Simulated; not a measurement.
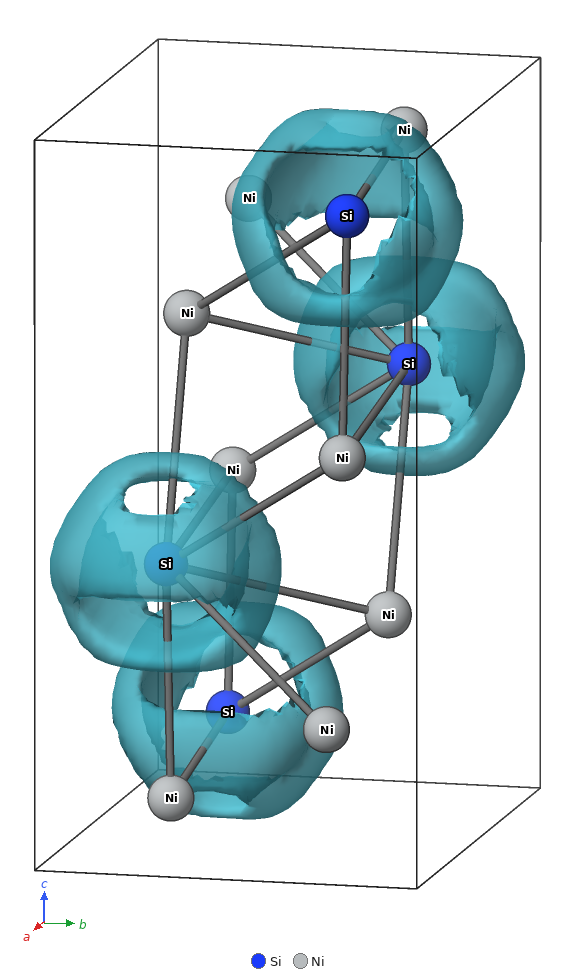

The picture shows: SiNi₂. Isosurface of the ELF at 0.6 (cyan), seen slightly off an axis. Core shells and regions of very low density are left out. Sticks mark near contacts.

Space group Pnma; computed without spin polarisation.

Method: DFT r2SCAN, scalar-relativistic, plane waves, PAW.

In a PAW calculation such maps are meaningful between the atoms, not at the nuclei.

Input

```
crystal:
  lattice:
    - [4.99, 0.0, 0.0]
    - [0.0, 3.72, 0.0]
    - [0.0, 0.0, 7.03]
  atoms:
    - { symbol: Si, position: [0.286, 0.75, 0.614] }
    - { symbol: Si, position: [0.714, 0.25, 0.386] }
    - { symbol: Si, position: [0.214, 0.25, 0.114] }
    - { symbol: Si, position: [0.786, 0.75, 0.886] }
    - { symbol: Ni, position: [0.958, 0.75, 0.203] }
    - { symbol: Ni, position: [0.042, 0.25, 0.797] }
    - { symbol: Ni, position: [0.542, 0.25, 0.703] }
    - { symbol: Ni, position: [0.458, 0.75, 0.297] }
    - { symbol: Ni, position: [0.825, 0.75, 0.563] }
    - { symbol: Ni, position: [0.175, 0.25, 0.437] }
    - { symbol: Ni, position: [0.675, 0.25, 0.063] }
    - { symbol: Ni, position: [0.325, 0.75, 0.937] }
scf:
  occupations: { method: gaussian, width: 0.1 }
output:
  forces: true
  stress: true
  eigenvalues: true
  write_density: true
  write_potential: true
  elf: true
  volumetric_format: npy
kpoints:
  mp_grid: { grid: [10, 12, 6] }
hamiltonian:
  xc: r2scan
relax:
  f_tol: 0.003
  max_steps: 60
  cell: { stress_tol: 0.02 }
```

Run with:

```sh
dft run input.yaml --threads 8 --pin off --max-ram 24576MiB --backend cpu --events-out ev --progress --plain --runs-dir out
```

Below, planes, directions and counts refer to the conventional cell (a = 4.93 Å, b = 3.70 Å, c = 7.01 Å, α = 90.00°, β = 90.00°, γ = 90.00°).

The fields are those of the relaxed geometry.

Identify the bonds, lone pairs and shells in this picture.

Answer. The ELF exceeds this value in four regions wrapped around Si (the valence shell of each), counted in one cell of 12 atoms. Regions shared between cells count once.

Values along some short contacts:
Si–Ni (2.29 Å): the ELF peaks at about 0.70 in the valence shell of Si, 0.9 Å from its nucleus, and is about 0.50 at the midpoint. Si–Ni (2.39 Å): the ELF peaks at about 0.65 in the valence shell of Si, 0.9 Å from its nucleus, and is about 0.45 at the midpoint.

Timing: the r2SCAN cell relaxation behind this (12 atoms in its input) needed 5.1 min (wall time) on 8 threads of Intel Xeon Platinum 8488C (Sapphire Rapids), with a peak memory of 2.5 GiB. The host was shared, and the program was a development build.
